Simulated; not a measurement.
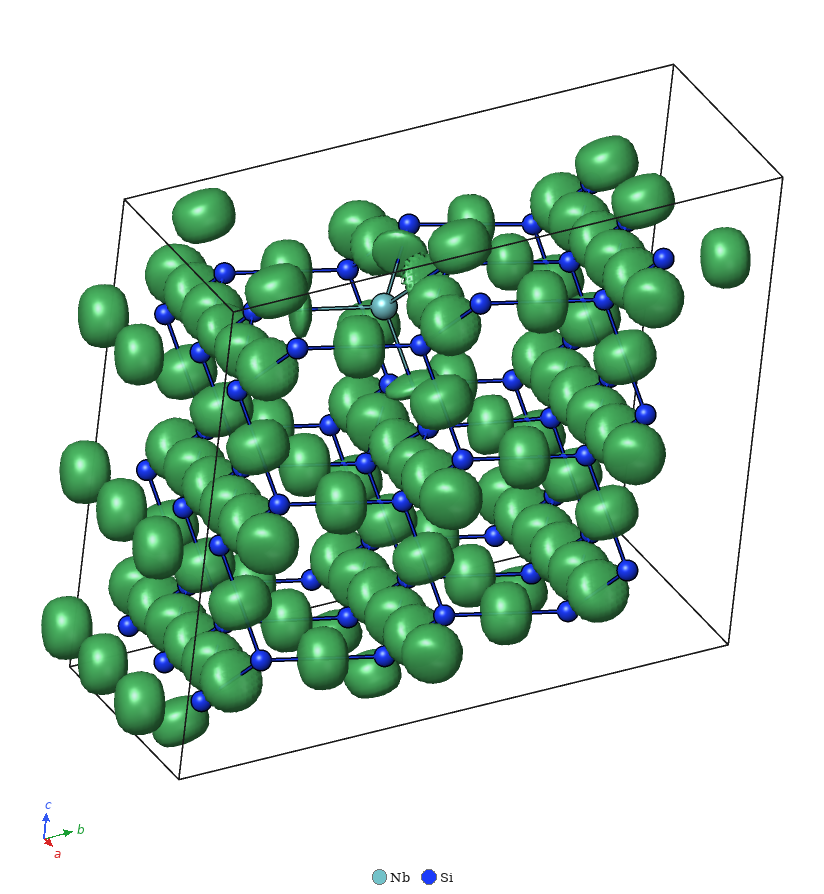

The picture shows: NbSi$_{53}$ (cell with a defect). Isosurface of the ELF at 0.85 (green), seen slightly off an axis. Only the valence region is drawn (cores and ρ < 0.01 e/Å³ removed). Sticks mark near contacts.

Spin-polarised.

All numbers below come from DFT PBE, scalar-relativistic, plane waves, PAW.

The calculation's input:

```
crystal:
  lattice:
    - [8.2045149731, 0.0, -8.2045149731]
    - [0.0, 8.2045149731, -8.2045149731]
    - [8.2045149731, 8.2045149731, 0.0]
  atoms:
    - { symbol: Nb, position: [0.4268630392, 0.4057148866, 0.7527671234], spin: 0.2 }
    - { symbol: Si, position: [0.4166666667, 0.4166666667, 0.0833333333] }
    - { symbol: Si, position: [0.4166666667, 0.4166666667, 0.4166666667] }
    - { symbol: Si, position: [0.4166666667, 0.0833333333, 0.75] }
    - { symbol: Si, position: [0.4166666667, 0.0833333333, 0.0833333333] }
    - { symbol: Si, position: [0.4166666667, 0.0833333333, 0.4166666667] }
    - { symbol: Si, position: [0.4166666667, 0.75, 0.75] }
    - { symbol: Si, position: [0.4166666667, 0.75, 0.0833333333] }
    - { symbol: Si, position: [0.4166666667, 0.75, 0.4166666667] }
    - { symbol: Si, position: [0.0833333333, 0.4166666667, 0.75] }
    - { symbol: Si, position: [0.0833333333, 0.4166666667, 0.0833333333] }
    - { symbol: Si, position: [0.0833333333, 0.4166666667, 0.4166666667] }
    - { symbol: Si, position: [0.0833333333, 0.0833333333, 0.75] }
    - { symbol: Si, position: [0.0833333333, 0.0833333333, 0.0833333333] }
    - { symbol: Si, position: [0.0833333333, 0.0833333333, 0.4166666667] }
    - { symbol: Si, position: [0.0833333333, 0.75, 0.75] }
    - { symbol: Si, position: [0.0833333333, 0.75, 0.0833333333] }
    - { symbol: Si, position: [0.0833333333, 0.75, 0.4166666667] }
    - { symbol: Si, position: [0.75, 0.4166666667, 0.75] }
    - { symbol: Si, position: [0.75, 0.4166666667, 0.0833333333] }
    - { symbol: Si, position: [0.75, 0.4166666667, 0.4166666667] }
    - { symbol: Si, position: [0.75, 0.0833333333, 0.75] }
    - { symbol: Si, position: [0.75, 0.0833333333, 0.0833333333] }
    - { symbol: Si, position: [0.75, 0.0833333333, 0.4166666667] }
    - { symbol: Si, position: [0.75, 0.75, 0.75] }
    - { symbol: Si, position: [0.75, 0.75, 0.0833333333] }
    - { symbol: Si, position: [0.75, 0.75, 0.4166666667] }
    - { symbol: Si, position: [0.5029409561, 0.4981672182, 0.5031868516], spin: 0.2 }
    - { symbol: Si, position: [0.4987998169, 0.4915783882, 0.8323975491], spin: 0.2 }
    - { symbol: Si, position: [0.5, 0.5, 0.1666666667] }
    - { symbol: Si, position: [0.5, 0.1666666667, 0.5] }
    - { symbol: Si, position: [0.4956524916, 0.1615149298, 0.8399387637], spin: 0.2 }
    - { symbol: Si, position: [0.5, 0.1666666667, 0.1666666667] }
    - { symbol: Si, position: [0.5, 0.8333333333, 0.5] }
    - { symbol: Si, position: [0.5, 0.8333333333, 0.8333333333] }
    - { symbol: Si, position: [0.5, 0.8333333333, 0.1666666667] }
    - { symbol: Si, position: [0.1666666667, 0.5, 0.5] }
    - { symbol: Si, position: [0.1725861432, 0.4946429243, 0.8406856578], spin: 0.2 }
    - { symbol: Si, position: [0.1666666667, 0.5, 0.1666666667] }
    - { symbol: Si, position: [0.1666666667, 0.1666666667, 0.5] }
    - { symbol: Si, position: [0.1666666667, 0.1666666667, 0.8333333333] }
    - { symbol: Si, position: [0.1666666667, 0.1666666667, 0.1666666667] }
    - { symbol: Si, position: [0.1666666667, 0.8333333333, 0.5] }
    - { symbol: Si, position: [0.1666666667, 0.8333333333, 0.8333333333] }
    - { symbol: Si, position: [0.1666666667, 0.8333333333, 0.1666666667] }
    - { symbol: Si, position: [0.8333333333, 0.5, 0.5] }
    - { symbol: Si, position: [0.8333333333, 0.5, 0.8333333333] }
    - { symbol: Si, position: [0.8333333333, 0.5, 0.1666666667] }
    - { symbol: Si, position: [0.8333333333, 0.1666666667, 0.5] }
    - { symbol: Si, position: [0.8333333333, 0.1666666667, 0.8333333333] }
    - { symbol: Si, position: [0.8333333333, 0.1666666667, 0.1666666667] }
    - { symbol: Si, position: [0.8333333333, 0.8333333333, 0.5] }
    - { symbol: Si, position: [0.8333333333, 0.8333333333, 0.8333333333] }
    - { symbol: Si, position: [0.8333333333, 0.8333333333, 0.1666666667] }
  host:
    lattice:
      - [0.0, 2.7348383244, 2.7348383244]
      - [2.7348383244, 0.0, 2.7348383244]
      - [2.7348383244, 2.7348383244, 0.0]
    atoms:
      - { symbol: Si, position: [0.75, 0.75, 0.75] }
      - { symbol: Si, position: [0.5, 0.5, 0.5] }
basis:
  ecutwfc: 420
  xc_grid: 2
kpoints:
  mp_grid: { grid: [2, 2, 2], shift: [0.0, 0.0, 0.0] }
hamiltonian:
  xc: pbe
scf:
  occupations: { method: gaussian, width: 0.01 }
output:
  forces: true
  stress: false
  eigenvalues: true
  populations: true
  charged_corrections:
    defect_position: [0.41666667, 0.41666667, 0.75]
    epsilon: [[12.9813, 0.0, 0.0], [0.0, 12.9813, 0.0], [0.0, 0.0, 12.9813]]
  write_density: true
  write_potential: true
  elf: true
  volumetric_format: npy
magnetization:
  spin_polarized: true
relax:
  adjacent_minimum: "off"
  f_tol: 0.025
  max_steps: 60
```

Run with:

```sh
dft run input.yaml --threads 8 --pin off --max-ram 22528MiB --backend cpu --events-out ev --progress --plain --runs-dir out
```

The fields are those of the relaxed geometry.

**Describe the localisation domains.**

At this value the surface marks out 104 regions between bonded Si–Si atoms and four lobes of the valence shell of Si pointing towards Nb (polar bonds), counted in one cell of 54 atoms. Regions shared between cells count once. Profiles from the grid: Si–Si (2.35 Å): the ELF peaks at about 0.95 between the atoms. Nb–Si (2.50 Å): the ELF peaks at about 0.90 in the valence shell of Si, 0.9 Å from its nucleus, and is about 0.70 at the midpoint.

Timing: the PBE relaxation behind this (54 atoms in its input) took 8.7 min (wall time) on 8 threads of Arm Neoverse V1, with a peak memory of 8.5 GiB. The machine was shared, and the program was a development build.
